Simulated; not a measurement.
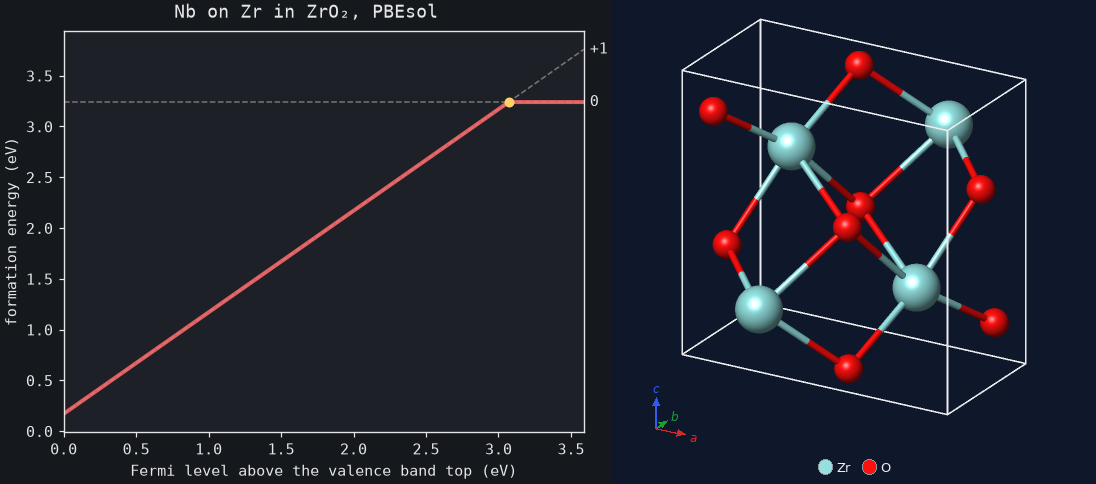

The picture above shows the formation energy of each charge state against the Fermi level for Nb on Zr in ZrO₂. The thick line follows the lowest charge state; the axis spans the host's computed gap. The cell is drawn beside the plot.

Cell as given: a = 5.128 Å, b = 5.211 Å, c = 5.295 Å, α = 90.00°, β = 99.62°, γ = 90.00°; 12 atoms.

Method: plane-wave DFT with PAW datasets, no spin-orbit coupling: charge states of a defect in a supercell, each relaxed, energies with the Fermi level at the host's valence band top, point-charge and alignment terms added, levels over that top; states with a carrier in a band of the host get no energy and no level, and a charge is named only where none of them lies lower; host gap over the whole zone. Level: PBEsol.

```json
{"setting": "host atoms in supercell", "value": "24"}
{"setting": "wave cutoff", "value": "420 eV"}
{"setting": "k mesh", "value": "2×2×2"}
{"setting": "k shift", "value": "(0.5, 0.5, 0.5) (mesh steps)"}
{"setting": "xc grid", "value": "2"}
{"setting": "gaussian smearing", "value": "0.02 eV"}
{"setting": "start displacement", "value": "0 Å"}
{"setting": "electrons started on", "value": "no chosen atoms"}
{"setting": "host gap", "value": "3.588 eV"}
```

Q: At which Fermi levels does the stable charge change?

A: The stable charge changes at 3.07 eV (+1/0) above the valence band top.

Q: Which charge is stable in p-type, intrinsic and n-type conditions?

A: The lowest state is +1 at the valence band top, +1 at mid-gap and 0 at the conduction band bottom, 3.59 eV higher.

Q: What is the formation energy at mid-gap?

A: With the Fermi level at mid-gap the formation energy is 2.0 eV against the elements' standard states.

Keep in mind: small supercell.

Wall-clock times with 24 atoms in the input: PBEsol single point, 1.1 s; PBEsol relaxation (2 runs), 13 to 28 s each. They ran on 8 threads of Intel Xeon Platinum 8581C (Emerald Rapids). Launch command: `dft run input.yaml --threads 8 --pin off --max-ram 16384MiB --backend cpu --events-out ev --progress --plain --runs-dir out`. The times give a sense of scale, and aren't a controlled comparison. The machines were shared with other jobs. The program was a development build.
